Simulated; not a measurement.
## Run report: GeS2, band-structure calculation

System: GeS2 (P4₂/nmc, 6 atoms in the cell).
Method: DFT r2SCAN, scalar-relativistic, plane waves, PAW, no spin polarisation.

The structure derives from a Materials Project entry. Figures and captions count atoms from 1; the log counts them from 0 in places.

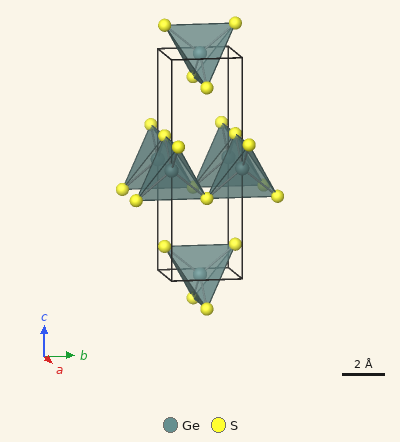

**Figure 1.** The input geometry (polyhedral view of the cell of the calculation, seen slightly off an axis; polyhedra are completed across the faces of the cell).

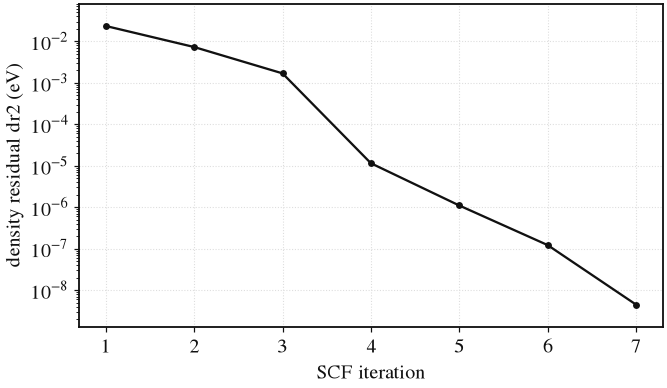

**Figure 2.** Convergence of the self-consistent field: density residual dr2 against the SCF iteration. The residual falls at every step.

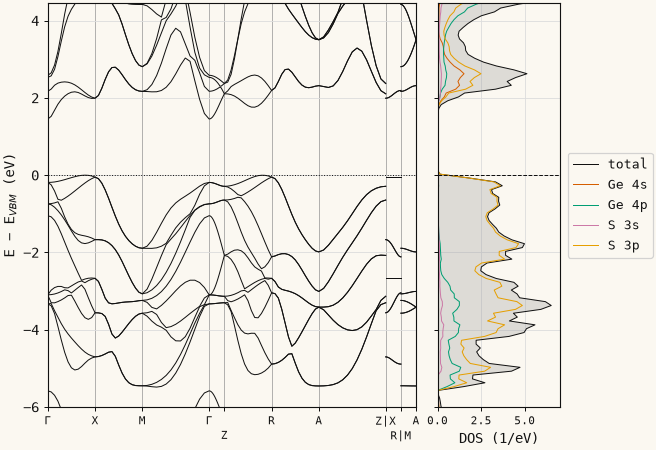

**Figure 3.** Band structure along Γ–X–M–Γ–Z–R–A–Z|X–R|M–A and density of states (projected on Löwdin-orthogonalised atomic shells), with energies from the valence-band top. There is a gap of 1.45 eV on this path, indirect, from between Γ and X to Γ.

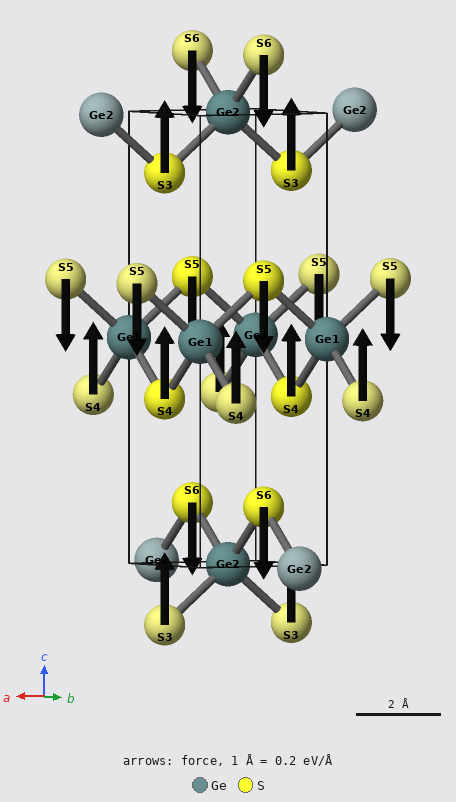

**Figure 4.** Forces on the atoms as black arrows (ball-and-stick view of the cell of the calculation, seen at an oblique angle; neighbours outside the cell are drawn fainter; atoms are numbered from 1 in the order of the input). The largest act on all 4 S atoms (0.35 eV/Å). The geometry is not a stationary point of this energy.

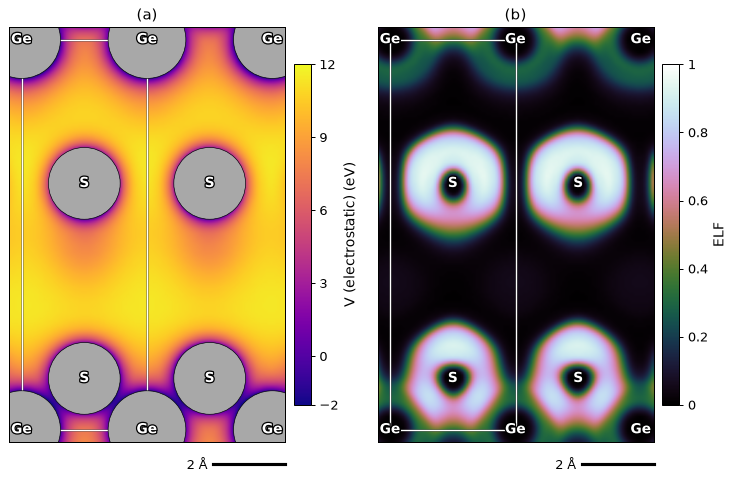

**Figure 5.** (a) electrostatic potential energy of an electron; (b) ELF on the (100) plane of the conventional cell. Grey discs, where drawn, cover atomic cores. The section cuts through Ge and S sites. Ge–S (2.25 Å): the ELF is about 0.75 at the midpoint. Outside the cores the potential energy rises away from the atoms and is highest about 1.8 Å from the nearest atoms; outside the discs it spans about 13 eV, and its zero is arbitrary. In a PAW calculation such maps are meaningful between the atoms, not at the nuclei.

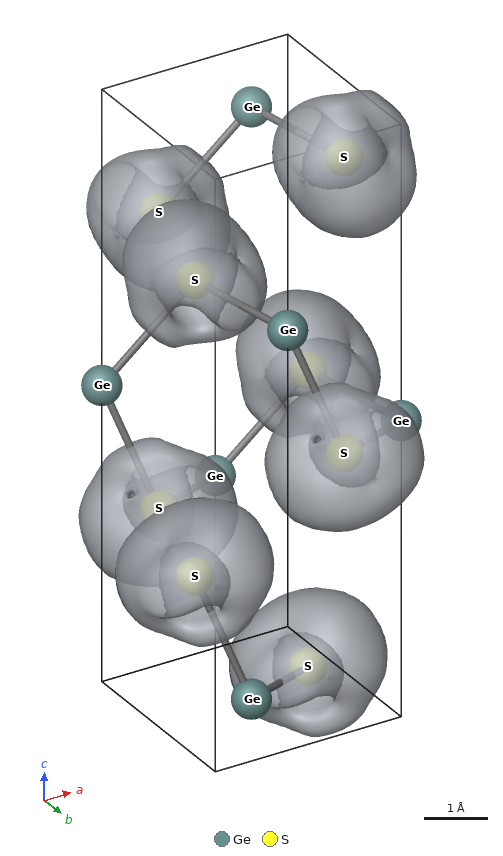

**Figure 6.** Isosurface of the ELF at 0.75 (grey), seen at an oblique angle. Core shells and regions of very low density are left out. Sticks mark near contacts. The outline is the cell set on symmetry axes. Values along some short contacts: Ge–S (2.25 Å): the ELF is about 0.75 at the midpoint.

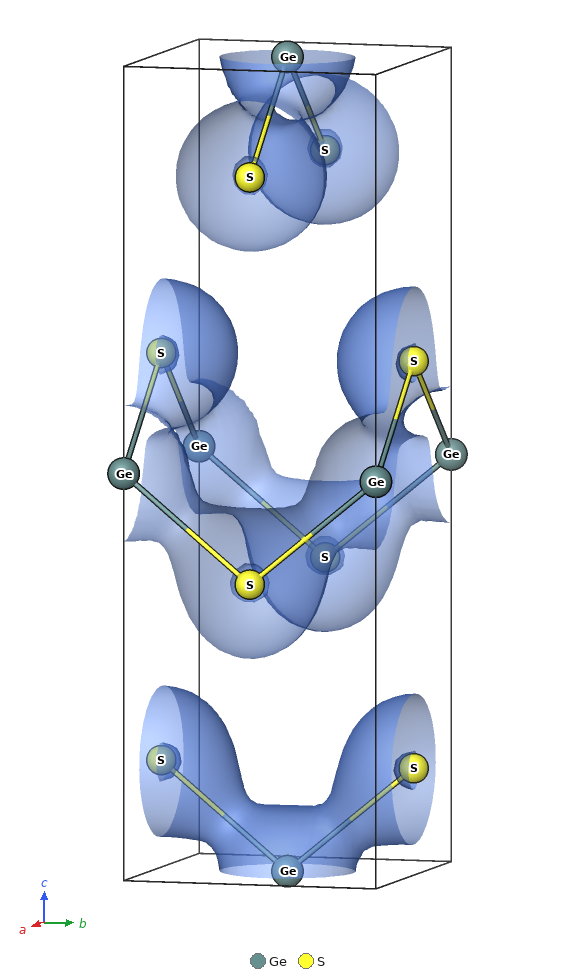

**Figure 7.** Isosurface of the valence charge density (pseudo) at 0.5 e/Å³ (blue), seen slightly off an axis. Sticks mark near contacts. The outline is the cell set on symmetry axes. At this value the density is joined into sheets; it holds about 70 % of the electrons treated as valence (semicore included). On the grid the lowest density along these lines, outside the cores, is 0.67 e/Å³ (Ge–S, 2.25 Å).

These pictures come from the run below.

## Input
```yaml
crystal:
  lattice:
    - [3.485796197, 0.0, 0.0]
    - [0.0, 3.485796197, 0.0]
    - [0.0, 0.0, 10.8432918955]
  atoms:
    - { symbol: Ge, position: [0.0, 0.0, 0.5] }
    - { symbol: Ge, position: [0.5, 0.5, 0.0] }
    - { symbol: S, position: [0.0, 0.5, 0.868658074] }
    - { symbol: S, position: [0.0, 0.5, 0.368658074] }
    - { symbol: S, position: [0.5, 0.0, 0.631341926] }
    - { symbol: S, position: [0.5, 0.0, 0.131341926] }
basis:
  ecutwfc: 500
kpoints:
  mp_grid: { grid: [8, 8, 4] }
  band_path:
    path:
      - [[0.0, 0.0, 0.0], [0.0, 0.5, 0.0], [0.5, 0.5, 0.0], [0.0, 0.0, 0.0], [0.0, 0.0, 0.5], [0.0, 0.5, 0.5], [0.5, 0.5, 0.5], [0.0, 0.0, 0.5]]
      - [[0.0, 0.5, 0.0], [0.0, 0.5, 0.5]]
      - [[0.5, 0.5, 0.0], [0.5, 0.5, 0.5]]
    npoints: 14
hamiltonian:
  xc: r2scan
scf:
  occupations: { method: gaussian, width: 0.02 }
  n_extra_bands: 15
output:
  forces: true
  stress: true
  eigenvalues: true
  populations: true
  dos: { projected: true, de: 0.02, nscf_kmesh: { grid: [12, 12, 6] } }
  bader: true
  write_density: true
  write_potential: true
  elf: true
  volumetric_format: npy
```

Launch command:
```bash
dft run input.yaml --threads 1 --pin off --max-ram 2560MiB --backend cpu --events-out ev --progress --plain --runs-dir out
```

## Output
```
scf.n_extra_bands = 15 over 26 filled bands (N_el = 52.0): the run solves 41 bands
Engine: dft, x86_64-unknown-linux-gnu
Pseudopotentials: kind: paw
Pseudopotential: Ge, paw, valence charge 14, recommended cutoff 500 eV (meta_gga), Ge.paw
Pseudopotential: S, paw, valence charge 6, recommended cutoff 500 eV (meta_gga), S.paw
Functional definition: r2SCAN
  parameter k0 = 0.174
  parameter k1 = 0.065
  parameter a1 = 4.9479
  exchange = r2scan_x(k0 = k0, k1 = k1, a1 = a1)
  correlation = r2scan_c
Crystal: 6 atoms, lattice volume = 131.754 Å³
Basis set: ecut = 500 eV, 3351 PW (Γ), exchange–correlation on 108×108×320 points (64 copies of the dense FFT grid, shifted against one another)
Bands: 41, of which v1, the nominal top of the filled ones, is band 26 counted from 1 (25 counted from 0)
Symmetry: 16 space group operations
Space group: P42/nmc (ITA 137), of the structure as read, at distance tolerance 5.1e-5 Å
k-points: 45 of 256
Non-local potential: Ge, projectors of the file, l = 0: 2, l = 1: 2, l = 2: 3, l = 3: 1
Non-local potential: S, projectors of the file, l = 0: 2, l = 1: 2, l = 2: 2
PAW form: soft (Blöchl's): semilocal exchange-correlation on the pseudo side does not see the compensation charge
PAW frozen core: Ge, regenerated for the run's functional (the file was generated under x = pbe(κ = 0.804, μ = 0.2195149727645171), c = pbe(β = 0.06672455060314922))
PAW frozen core: S, regenerated for the run's functional (the file was generated under x = pbe(κ = 0.804, μ = 0.2195149727645171), c = pbe(β = 0.06672455060314922))
PAW one-centre angular grid: Ge, 590 points (default); XC on 160 Gauss nodes
PAW one-centre angular grid: S, 302 points (default); XC on 160 Gauss nodes
Initial density: superposition of atomic densities (neutral atoms: chi_scale 0, normalization atom), corrected by the library's trained network
Initial wavefunctions: pseudopotential atomic-orbital guess
Functional: x = r2scan, c = r2scan; τ floored in thin density (d = 2e-4 eV/Å³)
SCF iter   1: F=—  HF=-12231.165338 eV  |F-HF|=—  |Δ(HF+E_count)|=         —  Δρ=6.13e-3  dr2=2.35e-2  dr2_τ=5.02e-2  ethr=1.77e-3  ⟨swp⟩=6.0  Hψ=8484  notcnv=0  defer=120
preconditioner: auto → Resta (q_TF=auto, 2.337 Å⁻¹)  ε∞=3.0  [insulator: Δε(μ)=1.415 eV  Ē_g=12.956 eV  σ=0.020 eV  W_gap=1.00  n_scr=28 (ndim 8)  ℏωp=18.3 eV  f_vac=0.007  D(μ)=0.00/eV (n_scr^D=0)  ε∞_Penn≈3.0]
SCF iter   2: F=—  HF=-12231.198671 eV  |F-HF|=—  |Δ(HF+E_count)|=   3.33e-2  Δρ=2.79e-3  dr2=7.30e-3  dr2_τ=1.67e-4  ethr=4.51e-5  ⟨swp⟩=2.5  Hψ=3734  notcnv=0  defer=381
SCF iter   3: F=—  HF=-12231.197410 eV  |F-HF|=—  |Δ(HF+E_count)|=   1.26e-3  Δρ=1.52e-3  dr2=1.69e-3  dr2_τ=2.28e-5  ethr=1.40e-5  ⟨swp⟩=3.0  Hψ=2919  notcnv=0  defer=381
SCF iter   4: F=—  HF=-12231.197368 eV  |F-HF|=—  |Δ(HF+E_count)|=   4.21e-5  Δρ=1.09e-4  dr2=1.15e-5  dr2_τ=1.49e-6  ethr=3.25e-6  ⟨swp⟩=2.7  Hψ=2193  notcnv=0  defer=381
SCF iter   5: F=—  HF=-12231.197373 eV  |F-HF|=—  |Δ(HF+E_count)|=   5.09e-6  Δρ=3.14e-5  dr2=1.10e-6  dr2_τ=3.34e-8  ethr=2.21e-8  ⟨swp⟩=2.0  Hψ=2634  notcnv=0  defer=381
SCF iter   6: F=—  HF=-12231.197374 eV  |F-HF|=—  |Δ(HF+E_count)|=   9.86e-7  Δρ=6.41e-6  dr2=1.22e-7  dr2_τ=6.27e-9  ethr=2.11e-9  ⟨swp⟩=2.0  Hψ=2032  notcnv=0  defer=381
SCF iter   7: F=-12231.197374 eV  HF=-12231.197374 eV  |F-HF|=3.45e-9  |Δ(HF+E_count)|=   4.57e-9  Δρ=2.04e-6  dr2=4.48e-9  dr2_τ=3.62e-10  ethr=1.92e-10  ⟨swp⟩=14.8  Hψ=13049  notcnv=0
SCF 1 converged in 7 iterations: F = -12231.197374 eV  dr2 = 4.48e-9
  greatest PAW one-centre occupation: 0.998 electrons in one spin orbital (limit 2), on the Ge atom at site 1 (counted from 0), in its partial waves of l = 2
NSCF: frozen V_eff on 129 k-points
NSCF: frozen V_eff on 112 k-points
SCF converged after 7 iterations
Free energy (F): -12231.197374 eV
Harris-Foulkes:  -12231.197374 eV  (|F-HF|=3.45e-9)
Internal energy: -12231.197374 eV  (E = F + TS)
E sigma→0 (E₀):  -12231.197374 eV
Fermi energy:    6.237671 eV
--- Per-component energies (eV) ---
  E_band       = -423.694551
  E_kinetic    = 644.492468
  E_local      = -6322.480291  (includes V_loc(G=0)·N_el)
  E_nonlocal   = 958.558303
  E_hartree    = 2729.589758
  E_xc         = -502.287915
  E_vxc        = -510.065950  (∫ρ·V_xc dr)
  E_paw        = -6510.512017  (= ΣΔE_a)
  E_vpaw       = -678.715904  (= ΣTr[D̂ρ^β])
  E_aug_tail   = 0.000035  (compensation charges beyond the density's cutoff)
  E_vtau       = 25.336287  (kinetic-family band-sum trace: ∫τ·v_τ [+ j·A + Jᵃ·Aᵃ] dr)
  E_ewald      = -3225.947116
  E_core_change = -2.610599  (= ΣΔE_core)
  E_smearing   = -0.000000  (= −TS)
  E_closure    = 0.000000  (closes the sum)
  Σ components = -12231.197374   (vs F -12231.197374, Δ=0.00e0)
--- Forces (eV/Å), atoms counted from 1 ---
  atom   1  Ge     0.00000000     0.00000000    -0.00000000
  atom   2  Ge     0.00000000     0.00000000     0.00000000
  atom   3  S      0.00000000     0.00000000     0.34909358
  atom   4  S      0.00000000     0.00000000     0.34909358
  atom   5  S      0.00000000     0.00000000    -0.34909358
  atom   6  S      0.00000000     0.00000000    -0.34909358
  max |Σ_I F_I| component: 1.11e-16 eV/Å
--- Stress (GPa, compression-positive) ---
        0.048170       0.000000       0.000000
        0.000000       0.048170       0.000000
        0.000000       0.000000      -0.755669
  P = ⅓ Tr σ = -0.2198 GPa (-2.198 kbar)
--- Band table (eV; the first three rows and the last of 45) ---
  k-point 0: bands = ["-20.2605", "-20.2605", "-20.2440", "-20.2440", "-20.2440", "-20.2440", "-20.2146", "-20.2145", "-20.1745", "-20.1745", "-9.9691", "-9.7178", "-8.0349", "-7.4882", "-1.3969", "-0.0711", "2.1807", "2.1807", "2.4083", "2.4136", "2.4136", "4.4630", "4.7695", "4.7695", "5.3234", "5.3234", "6.9645", "7.6830", "8.0430", "8.0971", "11.3059", "11.3059", "11.9809", "12.2713", "12.2713", "12.6763", "12.7159", "13.2418", "14.1726", "16.2039", "16.7195"]
  k-point 1: bands = ["-20.2605", "-20.2605", "-20.2440", "-20.2440", "-20.2440", "-20.2440", "-20.2146", "-20.2145", "-20.1745", "-20.1745", "-9.9381", "-9.7620", "-7.9508", "-7.5662", "-1.2419", "-0.3335", "2.1935", "2.1935", "2.3963", "2.3963", "2.7371", "4.1330", "4.8133", "4.8133", "5.2786", "5.2786", "7.1999", "7.7400", "7.9300", "8.0349", "11.4046", "11.4046", "12.0023", "12.1524", "12.1524", "12.4905", "12.8896", "13.3402", "14.2095", "15.6304", "17.0451"]
  k-point 2: bands = ["-20.2605", "-20.2605", "-20.2440", "-20.2440", "-20.2440", "-20.2440", "-20.2146", "-20.2146", "-20.1745", "-20.1745", "-9.8565", "-9.8565", "-7.7557", "-7.7557", "-0.8329", "-0.8329", "2.2088", "2.2088", "2.3766", "2.3766", "3.4343", "3.4343", "4.8673", "4.8673", "5.2235", "5.2235", "7.6186", "7.6186", "7.8846", "7.8846", "11.5490", "11.5490", "11.9885", "11.9885", "12.1698", "12.1698", "13.2291", "13.2291", "14.7050", "14.7050", "17.8599"]
  k-point 44: bands = ["-20.2645", "-20.2645", "-20.2645", "-20.2645", "-20.2035", "-20.2035", "-20.2011", "-20.2011", "-20.1903", "-20.1903", "-7.1022", "-7.1022", "-7.1022", "-7.1022", "-4.1425", "-4.1425", "0.0549", "0.0549", "2.0960", "2.0960", "2.0960", "2.0960", "2.5015", "2.5015", "3.5251", "3.5251", "7.8282", "7.8282", "9.0181", "9.0181", "9.0181", "9.0181", "11.8944", "11.8944", "14.9571", "14.9571", "16.0860", "16.0860", "16.0860", "16.0860", "16.8913"]
--- Löwdin populations: 6 sites ---
  site symbol       q [e]
     0     Ge     13.3869
     1     Ge     13.3869
     2      S      6.2253
     3      S      6.2253
     4      S      6.2253
     5      S      6.2253
  spilling = 0.006249 (of n_electrons = 52.000000)
--- Bader charges: 6 sites ---
  site symbol  charge [e]  shift [e]
     0     Ge      1.3825     0.0054
     1     Ge      1.3825     0.0054
     2      S     -0.6913     0.0027
     3      S     -0.6913     0.0027
     4      S     -0.6913     0.0027
     5      S     -0.6913     0.0027
  estimated error of the sums over rays = 4.8e-4 e
```

## File bader_charges.tsv
```
# site	symbol	x_ang	y_ang	z_ang	partial_charge_e	electrons	volume_ang3	relative_density_drop	shared_charge_e	partial_wave_shift_e
# quadrature_error_electrons = 4.8e-4
0	Ge	0.0000	0.0000	5.4216	1.38251	30.61749	13.07	-	1.38251	0.00539
1	Ge	1.7429	1.7429	0.0000	1.38253	30.61747	13.07	-	1.38253	0.00539
2	S	0.0000	1.7429	9.4191	-0.69127	16.69127	26.40	-	-0.69127	0.00270
3	S	0.0000	1.7429	3.9975	-0.69126	16.69126	26.40	-	-0.69126	0.00270
4	S	1.7429	0.0000	6.8458	-0.69125	16.69125	26.40	-	-0.69125	0.00270
5	S	1.7429	0.0000	1.4242	-0.69127	16.69127	26.40	-	-0.69127	0.00270
```

## File populations.tsv
```
# site	symbol	l	j	q
# orbitals = lowdin
# n_electrons = 52.000000
# spilling = 0.006249
0	Ge	0_4S	-	1.222963
0	Ge	1_4P	-	2.166380
0	Ge	2_3D	-	9.997513
1	Ge	0_4S	-	1.222963
1	Ge	1_4P	-	2.166380
1	Ge	2_3D	-	9.997513
2	S	0_3S	-	1.745980
2	S	1_3P	-	4.479350
3	S	0_3S	-	1.745980
3	S	1_3P	-	4.479350
4	S	0_3S	-	1.745980
4	S	1_3P	-	4.479350
5	S	0_3S	-	1.745980
5	S	1_3P	-	4.479350
```

## Key numbers

- outcome: converged
- space group (tolerance 0.01 Å): P4₂/nmc (137)
- electrons treated: 52
- free energy: −12231.1974 eV
- Fermi energy: 6.238 eV
- gap on the k-point mesh: 1.45 eV
- gap on the band path: 1.45 eV
- pressure: −0.22 GPa
- largest force (length of the vector): 0.349 eV/Å
- hardware: 1 thread of Intel Xeon @ 2.50GHz (Skylake/Cascade Lake), 32 GiB of memory available, shared host
- wall time: 2.8 min
- peak memory: 0.94 GiB
